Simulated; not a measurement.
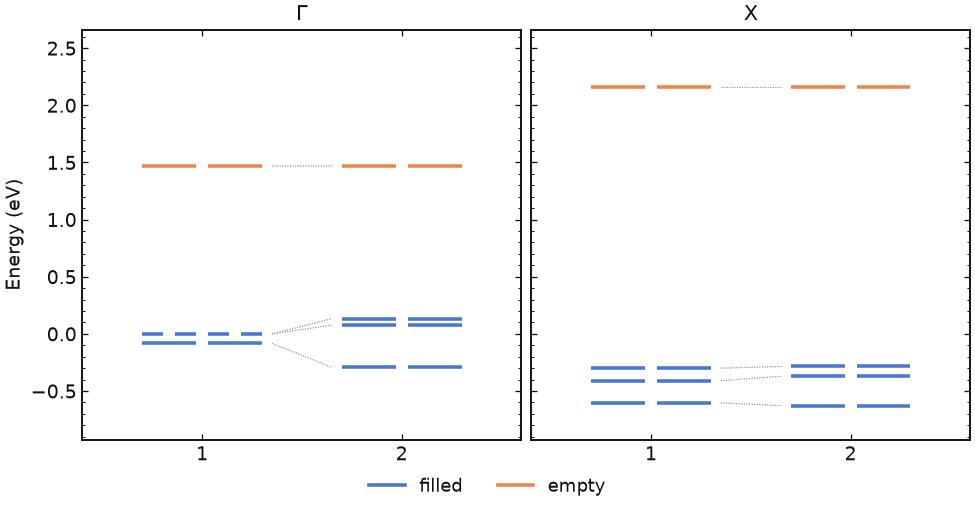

Levels at Γ and X, each bar one state with spin counted. Zero is the valence top without spin-orbit coupling, and the two sets are aligned on the mean of the six top valence states at Γ. In reduced coordinates of the cell that was run, X is (0, 0, 0.5).

System: CdGa₂Se₄, space group I-4 (No. 82), 7 atoms in the primitive cell, relaxed with r2SCAN; a = 5.810 Å, c = 10.830 Å (tetragonal axes). Run without spin-orbit coupling: PBE, built-in PAW set, 6×6×6 k mesh, 420 eV cutoff, Fermi-Dirac smearing of 0.02 eV. Run with it: PBE, built-in PAW set, 6×6×6 k mesh, 420 eV cutoff, fixed occupations. Neither carries moments.

Question: Which column includes spin-orbit coupling?

Answer: Column 2: it splits levels that are degenerate in column 1.

Question: How does spin-orbit coupling change the valence top at Γ?

Answer: Without it a twofold level lies 0.082 eV above a single one. The coupling mixes them into three pairs, the lower two 0.057 and 0.427 eV under the top one.

Question: What happens to the direct gaps?

Answer: The vertical gap goes from 1.47 to 1.34 eV at Γ and from 2.46 to 2.45 eV at X.

Question: And the smallest gap over all k points computed?

Answer: It narrows from 1.47 eV (valence top at Γ, conduction bottom at Γ) to 1.34 eV.

LDA, GGA and most meta-GGA functionals understate gaps.

Time and hardware: of two timed runs behind this (inputs of 7 atoms), the shorter took 55 s of wall time and the longer 65 s, on 1 to 4 threads of AMD EPYC 7R13 (Zen 3) or Intel Xeon Platinum 8375C (Ice Lake). Of these: PBE band structure, 65 s on one thread. The hosts were shared, so the times are rough. The program was a development build.
